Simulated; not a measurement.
**Run report: Mg₈HO₈ (charge +1), nudged elastic band (part 3 of 3)**

Continued. System: Mg₈HO₈ (defect cell, 17 atoms in the cell, total charge +1). Method: DFT PBE, scalar-relativistic, plane waves, PAW, PAW set soft_1, no spin polarisation; cutoff 420 eV, 3×3×3 k-mesh, Gaussian smearing of 0.02 eV. The structure derives from an entry of the Crystallography Open Database. It belongs to a series of runs on one base structure; here: band between the two ends.

Geometry of the input (Å; fractional positions):
```
0.0000  3.8970  3.8970
3.8970  0.0000  3.8970
3.8970  3.8970  0.0000
Mg -0.0013  -0.0005  0.0036
O  0.2433  0.2441  0.2697
Mg -0.0012  -0.0004  0.5076
O  0.2488  0.2496  0.7556
Mg 0.0212  0.4837  0.0126
O  0.2510  0.7491  0.2520
Mg -0.0012  0.4953  0.5076
O  0.2488  0.7472  0.7556
Mg 0.4829  0.0220  0.0126
O  0.7483  0.2518  0.2520
Mg 0.4944  -0.0004  0.5076
O  0.7464  0.2496  0.7556
Mg 0.4830  0.4838  0.0126
O  0.7483  0.7491  0.2520
Mg 0.4987  0.4995  0.5035
O  0.7436  0.7444  0.7688
H  0.6705  0.6715  -0.0120
```

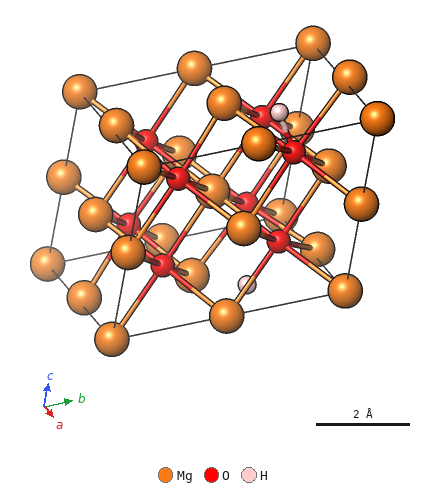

The starting structure (ball-and-stick view of the cell of the calculation, seen slightly off an axis). An atom can appear more than once, as a periodic image.

Output, continued
```
  atom  17  H     -0.01038057     0.01187921    -0.01006399
  max |Σ_I F_I| component: 1.39e-4 eV/Å
--- Band table (eV; the first three rows and the last of 14) ---
  k-point 0: bands = ["-60.3752", "-60.3471", "-60.2023", "-60.1930", "-59.7094", "-59.7023", "-59.6988", "-59.6911", "-27.4144", "-27.1654", "-27.1642", "-27.1094", "-27.1078", "-27.0786", "-27.0780", "-26.9783", "-26.9692", "-26.9604", "-26.9553", "-26.9477", "-26.5357", "-26.5230", "-26.5222", "-26.5077", "-26.5060", "-26.5059", "-26.5034", "-26.5021", "-26.4283", "-26.4208", "-26.4141", "-26.4054", "-8.2084", "-6.1021", "-6.0449", "-5.0180", "-4.8178", "-4.7664", "-4.7450", "-4.5221", "3.0820", "5.4954", "5.6750", "5.8896", "6.2246", "6.3710", "6.4161", "8.8609", "9.0680", "9.3158", "9.4738", "9.6451", "10.0337", "10.0592", "10.2438", "10.2692", "10.3652", "10.4588", "10.5987", "10.8477", "10.8626", "11.3948", "11.4176", "11.4586", "17.8533", "19.7317", "20.5744", "20.8500", "20.9188", "20.9477", "21.0413", "21.2008", "23.5331", "23.7245", "24.4419", "25.4330", "26.6439", "26.6898", "26.8555", "27.0724", "27.1042"]
  k-point 1: bands = ["-60.3750", "-60.3470", "-60.2022", "-60.1931", "-59.7075", "-59.7035", "-59.6976", "-59.6933", "-27.4108", "-27.1650", "-27.1444", "-27.1036", "-27.0915", "-27.0744", "-27.0734", "-26.9952", "-26.9709", "-26.9614", "-26.9598", "-26.9452", "-26.5227", "-26.5226", "-26.5144", "-26.5131", "-26.5106", "-26.5071", "-26.5047", "-26.4947", "-26.4558", "-26.4396", "-26.4172", "-26.4095", "-7.9874", "-6.4338", "-5.7454", "-5.2931", "-4.8965", "-4.8399", "-4.7047", "-4.5935", "3.6971", "6.0275", "6.1496", "6.6182", "6.6691", "6.7452", "7.0048", "7.7072", "8.6125", "9.2252", "9.2291", "9.5083", "9.6004", "9.6740", "9.8264", "9.8635", "9.9677", "10.0396", "10.2350", "10.4900", "10.6616", "10.9209", "11.1429", "11.2523", "19.5479", "20.9594", "21.0952", "21.7696", "22.0252", "22.1347", "22.2233", "22.3601", "23.7611", "24.4085", "24.4782", "25.2789", "25.6019", "25.8670", "25.9062", "26.3187", "26.3994"]
  k-point 2: bands = ["-60.3750", "-60.3470", "-60.2022", "-60.1931", "-59.7075", "-59.7035", "-59.6976", "-59.6933", "-27.4108", "-27.1650", "-27.1444", "-27.1036", "-27.0915", "-27.0744", "-27.0734", "-26.9952", "-26.9709", "-26.9614", "-26.9598", "-26.9452", "-26.5228", "-26.5221", "-26.5144", "-26.5143", "-26.5104", "-26.5060", "-26.5053", "-26.4947", "-26.4558", "-26.4396", "-26.4172", "-26.4095", "-7.9875", "-6.4337", "-5.7454", "-5.2931", "-4.8964", "-4.8400", "-4.7047", "-4.5935", "3.6970", "6.0276", "6.1497", "6.6182", "6.6691", "6.7452", "7.0048", "7.7077", "8.6122", "9.2253", "9.2288", "9.5080", "9.6002", "9.6742", "9.8260", "9.8635", "9.9682", "10.0395", "10.2351", "10.4900", "10.6616", "10.9209", "11.1429", "11.2523", "19.5480", "20.9600", "21.0953", "21.7701", "22.0248", "22.1346", "22.2231", "22.3601", "23.7619", "24.4075", "24.4784", "25.2776", "25.6019", "25.8671", "25.9065", "26.3180", "26.4000"]
  k-point 13: bands = ["-60.3739", "-60.3482", "-60.1998", "-60.1952", "-59.7079", "-59.7034", "-59.6976", "-59.6933", "-27.3805", "-27.1945", "-27.1495", "-27.1106", "-27.0975", "-27.0721", "-27.0421", "-26.9899", "-26.9693", "-26.9603", "-26.9493", "-26.9467", "-26.5477", "-26.5279", "-26.5253", "-26.5123", "-26.5118", "-26.5088", "-26.5077", "-26.4848", "-26.4479", "-26.4312", "-26.4262", "-26.4176", "-7.9162", "-6.1324", "-5.9320", "-5.4807", "-5.0234", "-4.9211", "-4.7327", "-4.4864", "3.4135", "6.9028", "7.1232", "7.1729", "7.2022", "7.3446", "7.8091", "7.8346", "7.9625", "8.4390", "8.6179", "8.7047", "9.0031", "9.2976", "9.7235", "9.7299", "9.8547", "10.0838", "10.1982", "10.2206", "10.3475", "10.5444", "10.8578", "11.0525", "19.0101", "21.9117", "22.1471", "22.7037", "23.2832", "23.6234", "23.6291", "23.6562", "23.6763", "23.7114", "24.0038", "24.3926", "24.9299", "25.0277", "25.4469", "25.7140", "26.0172"]
this run last wrote the band of iteration 26 to [file]; this run last wrote the band within `neb.f_tol` of iteration 15 to [file]
--- NEB band (9 images, 26 band iterations, 2678 SCF iterations) ---
  forward barrier  = 0.280139 eV
  backward barrier = 0.280105 eV
  lagrangian_above_aufbau_ev (what the smearing adds, to first order; not taken off the barriers): saddle image -0.000000 eV, end points -0.000000 and -0.000000 eV
  climbing image's point = a first-order saddle point (lowest curvatures found: -5.32 and 1.07 eV/Å²)
  energies are F+E_penalty+E_count in eV, relative to image 0
  image     s (Å)  Δ vs image 0  max|band force component| (eV/Å)
      0    0.0000      0.000000                                 —
      1    0.4270      0.129027                          2.358e-2
  *   2    0.8540      0.280139                          1.632e-2
      3    1.4398      0.064327                          1.857e-2
      4    2.0257      0.123382                          9.228e-3
      5    2.6116      0.083260                          1.063e-2
      6    3.1975      0.113472                          3.290e-2
      7    3.7834      0.187769                          3.757e-2
      8    4.3691      0.000034                                 —
  saddle-point geometry (image 2):
  cell:  # Å, volume = 118.3644 Å³
    - [0.0, 3.897, 3.897]
    - [3.897, 0.0, 3.897]
    - [3.897, 3.897, 0.0]
  atoms:
    - { symbol: Mg, position: [-0.0099373132822992, 0.010335255671849735, 0.0022345069078089936] }
    - { symbol: O, position: [0.23899393545637576, 0.242719280680529, 0.2719741245580786] }
    - { symbol: Mg, position: [-0.014786781290731115, 0.00436684784607912, 0.5103928768513416] }
    - { symbol: O, position: [0.24742517009193848, 0.25322268627851313, 0.7594634318320075] }
    - { symbol: Mg, position: [0.025507016765881962, 0.5042205260939998, 0.010107293537642836] }
    - { symbol: O, position: [0.23048877521872696, 0.7552823894201195, 0.2614874113500466] }
    - { symbol: Mg, position: [-0.009929641124004407, 0.4961183913536792, 0.5164291013417304] }
    - { symbol: O, position: [0.23895630369111298, 0.7659886933178818, 0.7487828356589802] }
    - { symbol: Mg, position: [0.48781254906477245, -0.0015893946332317388, 0.018648219991382914] }
    - { symbol: O, position: [0.738803244120227, 0.28309333767860556, 0.2319738152596127] }
    - { symbol: Mg, position: [0.49271779343376754, 0.004368630687971803, 0.5103877639262708] }
    - { symbol: O, position: [0.7325755758134629, 0.25322360877886846, 0.7594685461873787] }
    - { symbol: Mg, position: [0.45282688951156475, 0.5042311368165802, 0.010114349258045718] }
    - { symbol: O, position: [0.745436289607691, 0.7552881416565492, 0.2614822352712167] }
    - { symbol: Mg, position: [0.487758736507955, 0.512606432403115, 0.5045700944117535] }
    - { symbol: O, position: [0.7388648139880272, 0.72553744977587, 0.789411952248112] }
    - { symbol: H, position: [0.7375466599255303, 0.5051520486730223, 0.012408773908592963] }
```

The last band as extended XYZ (Å, eV, eV/Å)
```
17
Lattice="0.0000 3.8970 3.8970 3.8970 0.0000 3.8970 3.8970 3.8970 0.0000" Properties=species:S:1:pos:R:3:forces:R:3 image=0 energy=-19973.78247
Mg    0.0118    0.0086   -0.0073    0.0015   0.0017   0.0009
O     2.0025    1.9992    1.8995    0.0014   0.0013  -0.0023
Mg    1.9765    1.9733   -0.0063   -0.0031  -0.0028  -0.0030
O     3.9172    3.9140    1.9420   -0.0003  -0.0005   0.0005
Mg    1.9341    0.1316    1.9676   -0.0012  -0.0078  -0.0017
O     3.9014    1.9601    3.8974   -0.0002   0.0011   0.0004
Mg    3.9081    1.9732    1.9252    0.0031  -0.0016   0.0028
O     5.8566    3.9140    3.8814   -0.0002   0.0001   0.0015
Mg    0.1349    1.9309    1.9677   -0.0072  -0.0015  -0.0012
O     1.9632    3.8982    3.8973    0.0014  -0.0004   0.0007
Mg    1.9765    3.9049    1.9252   -0.0017   0.0032   0.0026
O     3.9172    5.8534    3.8815    0.0003  -0.0005   0.0014
Mg    1.9342    1.9310    3.7673    0.0017   0.0016   0.0064
O     3.9012    3.8980    5.8353    0.0012   0.0013  -0.0007
Mg    3.9088    3.9056    3.8898    0.0022   0.0021  -0.0031
O     5.8970    5.8937    5.7988   -0.0042  -0.0044   0.0052
H     2.5702    2.5665    5.2299    0.0052   0.0071  -0.0102
17
Lattice="0.0000 3.8970 3.8970 3.8970 0.0000 3.8970 3.8970 3.8970 0.0000" Properties=species:S:1:pos:R:3:forces:R:3 image=1 energy=-19973.65345
Mg    0.0455   -0.0119   -0.0016   -0.0231   0.0190  -0.0187
O     1.9977    2.0061    1.8774    0.0107   0.0110  -0.0109
Mg    1.9960    1.9477   -0.0227   -0.0010   0.0161   0.0134
O     3.9388    3.9234    1.9466   -0.0267   0.0020  -0.0158
Mg    1.9662    0.1596    2.0162   -0.0108   0.0278  -0.0489
O     3.9360    1.9366    3.8594   -0.0351   0.0165  -0.0012
Mg    3.9237    1.9780    1.9055   -0.0402  -0.0100   0.0104
O     5.8876    3.8828    3.8978   -0.0007   0.0352  -0.0355
Mg    0.0853    1.9681    1.9154    0.0072  -0.0099   0.0102
O     1.9994    3.8356    3.9450    0.0121   0.0548  -0.0549
Mg    1.9960    3.9063    1.9359   -0.0005  -0.0136  -0.0165
O     3.9389    5.8340    3.8571   -0.0269   0.0160  -0.0017
Mg    1.9663    1.8675    3.7240   -0.0117   0.0480  -0.0275
O     3.9359    3.9210    5.8439   -0.0347   0.0014  -0.0164
Mg    3.9414    3.8856    3.8949   -0.0355   0.0065  -0.0063
O     5.9016    5.9103    5.7673    0.0215  -0.0346   0.0345
H     2.2494    2.7022    5.0784    0.1952  -0.1863   0.1857
17
Lattice="0.0000 3.8970 3.8970 3.8970 0.0000 3.8970 3.8970 3.8970 0.0000" Properties=species:S:1:pos:R:3:forces:R:3 image=2 energy=-19973.50234
Mg    0.0490   -0.0300    0.0016   -0.0075   0.0069  -0.0075
O     2.0058    1.9912    1.8772    0.0048  -0.0121   0.0118
Mg    2.0060    1.9314   -0.0406    0.0044   0.0045  -0.0053
O     3.9464    3.9238    1.9510    0.0000   0.0011   0.0100
Mg    2.0043    0.1388    2.0643    0.0059   0.0125   0.0080
O     3.9624    1.9172    3.8415   -0.0048  -0.0065  -0.0014
Mg    3.9459    1.9738    1.8947   -0.0031  -0.0019   0.0017
O     5.9031    3.8492    3.9163    0.0012   0.0072  -0.0074
Mg    0.0665    1.9737    1.8948   -0.0023   0.0001   0.0006
O     2.0072    3.7831    3.9823    0.0010  -0.0062   0.0066
Mg    2.0060    3.9091    1.9371    0.0043   0.0050  -0.0049
O     3.9465    5.8145    3.8417   -0.0001  -0.0102  -0.0011
Mg    2.0044    1.8041    3.7297    0.0049  -0.0076  -0.0126
O     3.9624    3.9240    5.8483   -0.0053   0.0012   0.0057
Mg    3.9639    3.8671    3.8984    0.0003   0.0060  -0.0059
O     5.9038    5.9557    5.7068    0.0065  -0.0120   0.0119
H     2.0169    2.9226    4.8428   -0.0104   0.0119  -0.0101
17
Lattice="0.0000 3.8970 3.8970 3.8970 0.0000 3.8970 3.8970 3.8970 0.0000" Properties=species:S:1:pos:R:3:forces:R:3 image=3 energy=-19973.71815
Mg    0.0179   -0.0338   -0.0121   -0.0143   0.0001   0.0048
O     1.9791    1.9474    1.9055   -0.0279  -0.0233   0.0435
Mg    1.9891    1.9362   -0.0321   -0.0233   0.0063   0.0109
O     3.9271    3.8965    1.9314   -0.0047  -0.0221   0.0116
Mg    1.9460    0.0548    2.0626   -0.0395  -0.0613   0.0005
O     3.9225    1.9249    3.8528   -0.0328   0.0235   0.0178
Mg    3.9297    1.9475    1.9028   -0.0055  -0.0008   0.0286
O     5.8924    3.8380    3.9143   -0.0118  -0.0138  -0.0023
Mg    0.0320    1.9475    1.9037   -0.0191  -0.0161   0.0243
O     2.0020    3.8356    3.9153   -0.0176   0.0297  -0.0274
Mg    1.9868    3.8856    1.9168   -0.0082  -0.0207   0.0069
O     3.9292    5.8165    3.8520   -0.0079   0.0105   0.0173
Mg    1.9505    1.7954    3.8006   -0.0473   0.0021   0.0559
O     3.9188    3.8954    5.8219   -0.0161  -0.0224   0.0049
Mg    3.9937    3.8835    3.8646    0.0430   0.0219  -0.0255
O     5.8849    5.8794    5.7684   -0.0263  -0.0487   0.0599
H     2.3934    3.1955    4.5670    0.2592   0.1350  -0.2317
17
Lattice="0.0000 3.8970 3.8970 3.8970 0.0000 3.8970 3.8970 3.8970 0.0000" Properties=species:S:1:pos:R:3:forces:R:3 image=4 energy=-19973.65909
Mg    0.0092   -0.0098   -0.0088    0.0001   0.0022  -0.0161
O     1.9431    1.9175    1.9375    0.0049   0.0022  -0.0228
Mg    1.9557    1.9370   -0.0077    0.0015   0.0021  -0.0180
O     3.9239    3.8981    1.9366    0.0048   0.0038  -0.0186
Mg    1.9689   -0.0249    1.9771   -0.0108   0.0254   0.0195
O     3.8457    1.9981    3.8919    0.0140  -0.0132  -0.0223
Mg    3.8912    1.9499    1.9385    0.0099  -0.0026  -0.0137
O     5.9089    3.8325    3.8899   -0.0070   0.0057  -0.0072
Mg   -0.0058    1.9501    1.9365    0.0093  -0.0017  -0.0267
O     1.9949    3.8488    3.8906   -0.0022   0.0008  -0.0083
Mg    1.9785    3.8627    1.9159    0.0049   0.0032  -0.0059
O     3.8929    5.8475    3.8845    0.0083  -0.0097  -0.0252
Mg    1.8816    1.7828    3.8629    0.0152  -0.0084  -0.0471
O     3.9205    3.8982    5.8241   -0.0001   0.0040  -0.0184
Mg    4.0639    3.9632    3.8606   -0.0086  -0.0205  -0.0367
O     5.8398    5.8174    5.8261    0.0066   0.0133  -0.0279
H     2.6766    3.1731    4.1272   -0.0508  -0.0068   0.2954
17
Lattice="0.0000 3.8970 3.8970 3.8970 0.0000 3.8970 3.8970 3.8970 0.0000" Properties=species:S:1:pos:R:3:forces:R:3 image=5 energy=-19973.69922
Mg    0.0085   -0.0130    0.0025    0.0024  -0.0069   0.0214
O     1.9452    1.9225    1.9631    0.0226   0.0243   0.0360
Mg    1.9582    1.9373   -0.0006    0.0161  -0.0040   0.0258
O     3.9155    3.8931    1.9683   -0.0045   0.0036   0.0146
Mg    1.9773   -0.0356    1.9744    0.0114   0.0041  -0.0005
O     3.8578    1.9859    3.8964    0.0275  -0.0286   0.0347
Mg    3.8935    1.9456    1.9554    0.0150  -0.0040   0.0254
O     5.9069    3.8348    3.8938   -0.0001   0.0089   0.0121
Mg   -0.0037    1.9453    1.9536    0.0054  -0.0032   0.0199
O     1.9946    3.8493    3.8950    0.0048  -0.0080  -0.0028
Mg    1.9609    3.8772    1.9004   -0.0098   0.0464  -0.0255
O     3.8973    5.8429    3.9044    0.0087  -0.0173   0.0387
Mg    1.8931    1.7908    3.9299    0.0355   0.0029   0.0728
O     3.9222    3.8936    5.8539   -0.0033   0.0043   0.0132
Mg    4.0589    3.9524    3.9366   -0.0305  -0.0340   0.0392
O     5.8420    5.8142    5.8505    0.0181   0.0108   0.0278
H     2.6560    3.2024    3.5534   -0.1191   0.0004  -0.3530
17
Lattice="0.0000 3.8970 3.8970 3.8970 0.0000 3.8970 3.8970 3.8970 0.0000" Properties=species:S:1:pos:R:3:forces:R:3 image=6 energy=-19973.66900
Mg    0.0228   -0.0330   -0.0011   -0.0183  -0.0018  -0.0019
O     1.9944    1.9971    2.0290   -0.0102  -0.0369  -0.0369
Mg    1.9911    1.9355    0.0263   -0.0058  -0.0083  -0.0122
O     3.9287    3.9025    1.9539   -0.0127  -0.0174  -0.0086
Mg    1.9911   -0.0057    1.9675   -0.0060  -0.0120  -0.0081
O     3.9287    1.9219    3.9345   -0.0126  -0.0089  -0.0176
Mg    3.9350    1.9537    1.9857   -0.0245  -0.0172  -0.0172
O     5.8918    3.8372    3.8692   -0.0013  -0.0269  -0.0271
Mg    0.0379    1.9544    1.9863    0.0062  -0.0183  -0.0179
O     2.0077    3.8228    3.8548   -0.0132  -0.0067  -0.0072
Mg    1.9562    3.9687    1.8205   -0.0335  -0.0591  -0.0320
O     3.9320    5.8164    3.9343   -0.0113  -0.0120  -0.0162
Mg    1.9561    1.7885    4.0007   -0.0338  -0.0333  -0.0589
O     3.9320    3.9024    5.8484   -0.0113  -0.0161  -0.0117
Mg    3.9836    3.8771    3.9091    0.0230   0.0107   0.0103
O     5.8808    5.8536    5.8855   -0.0090  -0.0427  -0.0422
H     2.3087    3.1421    3.1742    0.1741   0.3068   0.3053
17
Lattice="0.0000 3.8970 3.8970 3.8970 0.0000 3.8970 3.8970 3.8970 0.0000" Properties=species:S:1:pos:R:3:forces:R:3 image=7 energy=-19973.59470
Mg    0.0502   -0.0219   -0.0045    0.0197   0.0360   0.0360
O     2.0071    2.0385    2.0558    0.0138   0.0084   0.0083
Mg    1.9991    1.9382    0.0261   -0.0051  -0.0047   0.0098
O     3.9454    3.9231    1.9447   -0.0029   0.0187  -0.0024
Mg    1.9991    0.0087    1.9556   -0.0053   0.0098  -0.0047
O     3.9454    1.9273    3.9404   -0.0029  -0.0024   0.0187
Mg    3.9696    1.9717    1.9890    0.0729  -0.0110  -0.0111
O     5.8951    3.8670    3.8843   -0.0139   0.0634   0.0635
Mg    0.0301    1.9752    1.9925   -0.0078   0.0004   0.0004
O     2.0058    3.8177    3.8350   -0.0146   0.0156   0.0156
Mg    1.9807    4.0533    1.8577   -0.0115   0.0807   0.0866
O     3.9413    5.8250    3.9397    0.0005  -0.0017   0.0248
Mg    1.9806    1.8404    4.0707   -0.0111   0.0864   0.0809
O     3.9413    3.9223    5.8423    0.0004   0.0249  -0.0017
Mg    3.9505    3.8758    3.8931   -0.0723   0.0249   0.0249
O     5.8929    5.8987    5.9161    0.0287  -0.0032  -0.0032
H     2.1393    2.7707    2.7880    0.0114  -0.3462  -0.3464
17
Lattice="0.0000 3.8970 3.8970 3.8970 0.0000 3.8970 3.8970 3.8970 0.0000" Properties=species:S:1:pos:R:3:forces:R:3 image=8 energy=-19973.78244
Mg    0.0097    0.0074    0.0100   -0.0060  -0.0059  -0.0060
O     1.9967    1.9943    1.9971   -0.0047  -0.0044  -0.0048
Mg    1.9739    1.9716    0.0091    0.0025   0.0026  -0.0065
O     3.8989    3.8965    1.9612   -0.0012  -0.0015   0.0023
Mg    1.9739    0.0064    1.9743    0.0029  -0.0063   0.0029
O     3.8988    1.9586    3.8991   -0.0009   0.0016  -0.0008
Mg    4.0292    1.9296    1.9322   -0.0028  -0.0034  -0.0037
O     5.8542    3.9125    3.9152    0.0028   0.0003  -0.0003
Mg    0.0087    1.9716    1.9743   -0.0065   0.0027   0.0026
O     1.9609    3.8966    3.8992    0.0023  -0.0015  -0.0011
Mg    1.9319    4.0268    1.9323   -0.0031  -0.0032  -0.0031
O     3.9148    5.8519    3.9152    0.0002   0.0025   0.0001
Mg    1.9319    1.9296    4.0296   -0.0037  -0.0035  -0.0027
O     3.9149    3.9125    5.8545   -0.0003   0.0002   0.0028
Mg    3.9066    3.9043    3.9069   -0.0006  -0.0008  -0.0006
O     5.8970    5.8946    5.8973    0.0015   0.0014   0.0015
H     2.5661    2.5634    2.5664    0.0175   0.0189   0.0176
```

Summary

```tsv
quantity	value
outcome	converged
highest image above the start	0.280 eV
highest image above the end	0.280 eV
electrons treated	128
wall time	35 min (CPU time 65 min)
peak memory	1.1 GiB
```

The cell is charged and computed with a neutralising background, so its energy and pressure depend on the cell and aren't those of a real crystal.

Hardware used: 2 threads of Arm Neoverse V2. The host was shared with other jobs. The program was a development build.
